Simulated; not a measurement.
Consider CuI (interface cell).

```xyz
8
Lattice="4.2978 0.0000 0.0000 0.0000 4.2978 0.0000 0.0000 0.0000 14.4407" Properties=species:S:1:pos:R:3 pbc="T T T"
I     0.0000    0.0000    1.3020
Cu    0.0000    2.1489    2.5915
I     2.1489    2.1489    4.3488
Cu    2.1489    0.0000    5.6322
Cu    0.0000    0.0000    7.0035
I     0.0000    2.1489    8.2868
Cu    2.1489    2.1489   10.0441
I     2.1489    0.0000   11.3337
```

Computed without spin polarisation.

Level of theory: DFT PBE, scalar-relativistic, plane waves, PAW.

**What will maps of the valence pseudo-density and electron localisation function show?**

Cu–I (2.51 Å): ρ is about 0.5 e/Å³ halfway; the ELF is about 0.55 at the midpoint.

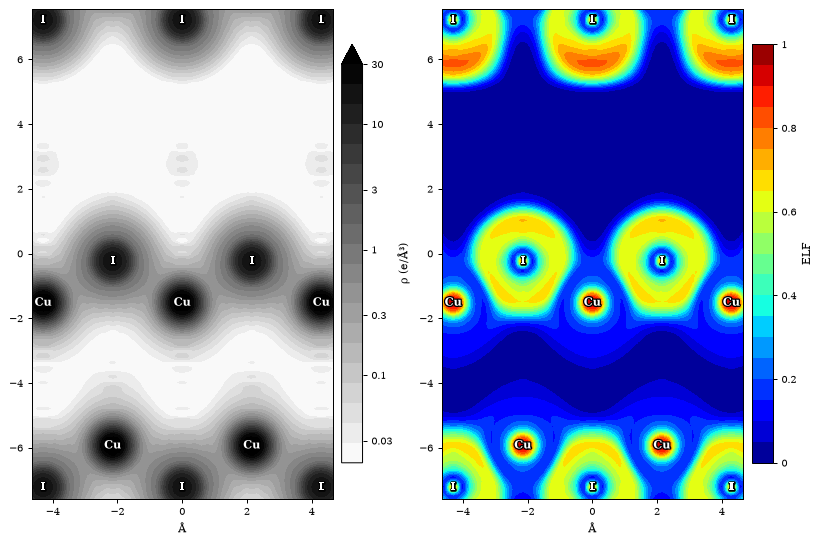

Computed valence pseudo-density and electron localisation function on the (100) plane of the calculation cell, in this order. 

Core electrons are frozen (PAW), and the valence fields are smoothed inside the atomic spheres.

Timing: the PBE cell relaxation behind this (8 atoms in its input) needed 7.5 min on 2 threads of Arm Neoverse V1, with a peak memory of 0.91 GiB. The host was shared, and the program was a development build.
